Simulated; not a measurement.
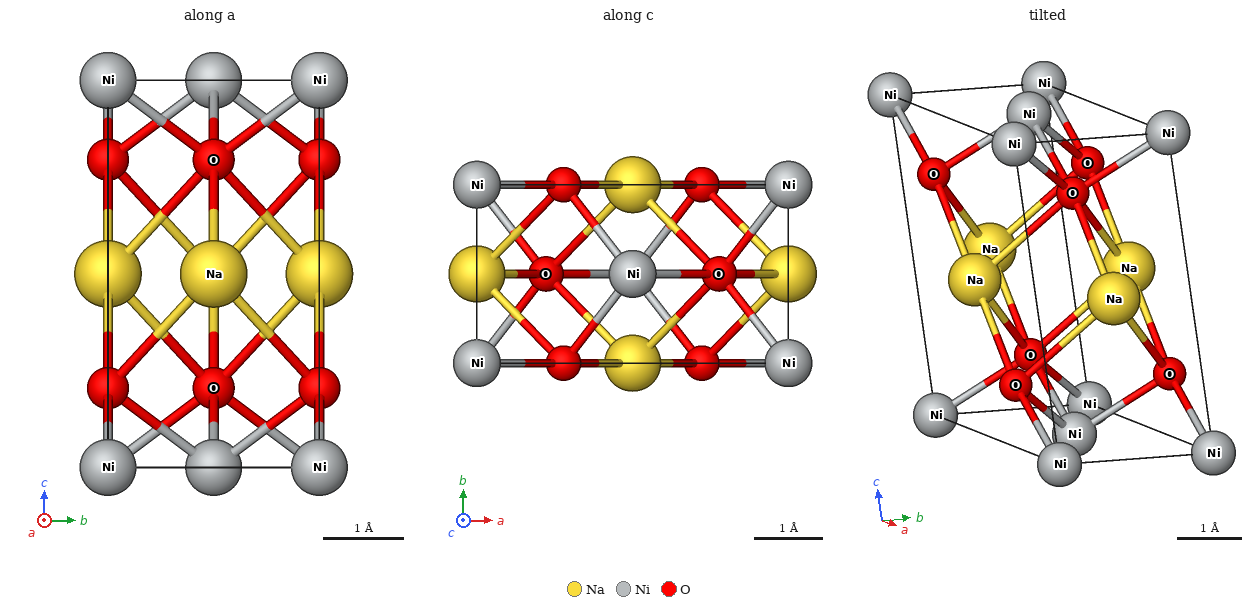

Structure drawing (ball-and-stick), viewed along the a axis, along the c axis and slightly off an axis. The edges of the conventional unit cell are marked.

Lattice: a = 4.95 Å, b = 2.65 Å, c = 5.19 Å, α = 90.00°, β = 110.50°, γ = 90.00°.

Work out the formula from the picture.

NaNiO₂. The cell holds 2 Na, 2 Ni, 4 O, counting shared atoms by their share.

What lattice type does the structure have?

Base-centred monoclinic.

Space group?

C2/m (No. 12), with Na on 2d, Ni on 2a and O on 4i.

In how many dimensions do the bonds extend?

With all bonds counted the structure is a three-dimensional framework. Leaving out the bonds to Na, what remains is NiO2 layers parallel to (001).

The structure was taken from a structure as deposited in the Crystallography Open Database. The cell was then strained or its atoms displaced on purpose. It was run through an electronic-structure code as a DFT input.

At this level of theory the run's own cell isn't at rest (compressed, at 53 GPa and force components up to 0.8 eV/Å), so its distances can differ from those at equilibrium, the more so the softer the solid.

Run time: the run behind this (4 atoms in its input) needed 3.5 s of wall time on 2 threads of Intel Xeon Platinum 8488C (Sapphire Rapids), with a peak memory of 0.49 GiB. The command was `dft run input.yaml --threads 2 --pin off --max-ram 6144MiB --backend cpu --events-out ev --progress --plain --runs-dir out`. The host was shared, and the program was a development build.
